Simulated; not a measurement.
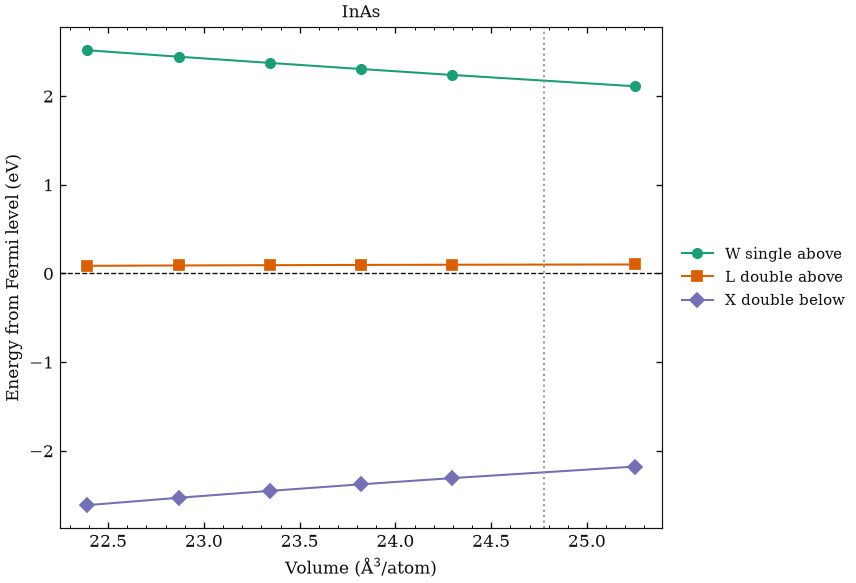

Levels at named k points against volume, from the Fermi level of each run. Each is named by its point, its degeneracy (spin aside) and its side of the Fermi level at the middle volume, where it is the nearest level on that side. One run is left out (dotted line).

System: rocksalt InAs, space group Fm-3m, 2 atoms in the primitive cell. The cell is scaled at fixed shape and fractional positions; at the middle volume, cubic a = 5.755 Å. r2SCAN, all-electron LAPW, no spin polarisation, no spin-orbit coupling, 8×8×8 k mesh, Fermi-Dirac smearing of 0.05 eV.

| volume | W single above (eV) | L double above (eV) | X double below (eV) |
| --- | --- | --- | --- |
| 22.39 Å³/atom | 2.52 | 0.09 | −2.61 |
| 22.87 Å³/atom | 2.44 | 0.09 | −2.53 |
| 23.34 Å³/atom | 2.37 | 0.09 | −2.45 |
| 23.82 Å³/atom | 2.30 | 0.10 | −2.38 |
| 24.30 Å³/atom | 2.24 | 0.10 | −2.31 |
| 25.25 Å³/atom | 2.11 | 0.10 | −2.18 |

Estimate the levels at 24.77 Å³/atom.

Fits against the logarithm of the volume give +2.17 eV for W single above, +0.10 eV for L double above and −2.24 eV for X double below. The run gives +2.17, +0.10 and −2.24 eV; the largest miss is under 0.01 eV.

Spin-orbit coupling is left out, which matters for In and As. The usual form of InAs is zincblende. The Fermi level is that of this mesh and smearing. The pressure runs from 2 to −5 GPa along the series.

Cost: 7 timed runs behind this (r2SCAN single point; inputs of 2 atoms) took 13 to 22 s of wall time each (median 18 s), on one thread of AMD EPYC 7R43 (Zen 3). Launch command: `dft run input.yaml --threads 1 --pin off --max-ram 3072MiB --backend cpu --events-out ev --progress --plain --runs-dir out`. The hosts were shared, and the program was a development build.
